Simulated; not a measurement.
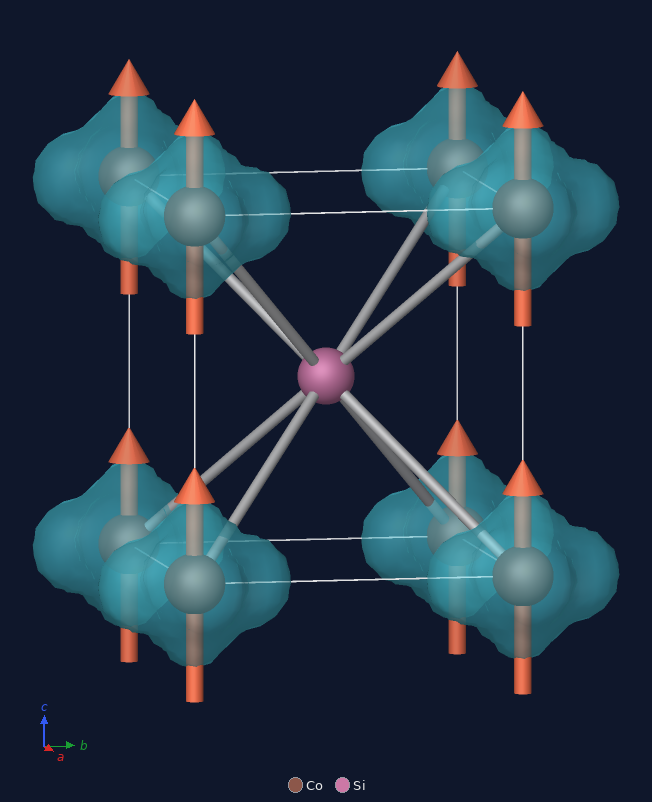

CoSi. Isosurface of the size of the magnetisation density at 0.1 e/Å³ (cyan), with the spin moments of the magnetic sites as arrows; seen slightly off an axis.

Space group P4/mmm; a cell that goes back to a database of computed crystals (as listed there, or changed since), not necessarily the ambient phase.

Theory: DFT, PBE, PAW with the program's default frozen-core files, fully relativistic files with spin-orbit coupling.

The density is the valence pseudo-density of a PAW calculation; it isn't the true density close to the nuclei.

```yaml
crystal:
  lattice:
    - [2.68882, 0.00000, 0.00000]
    - [0.00000, 2.68882, 0.00000]
    - [0.00000, 0.00000, 2.97603]
  atoms:
    - { symbol: Co, position: [0.00000, 0.00000, 0.00000] }
    - { symbol: Si, position: [0.50000, 0.50000, 0.50000] }
```

### Describe the magnetic structure.

Spin moments: Co 0.4 μB. There is one magnetic site in the cell, along [0 0 1] of the cell.

Cost: the run behind this (2 atoms in its input) took 17 s of wall time on 3 threads of Arm Neoverse V1, with a peak memory of 0.5 GiB. Command: `dft run input.yaml --threads 3 --pin off --max-ram 6144MiB --backend cpu --events-out ev --progress --plain --runs-dir out`. The host was shared, and the program was a development build.
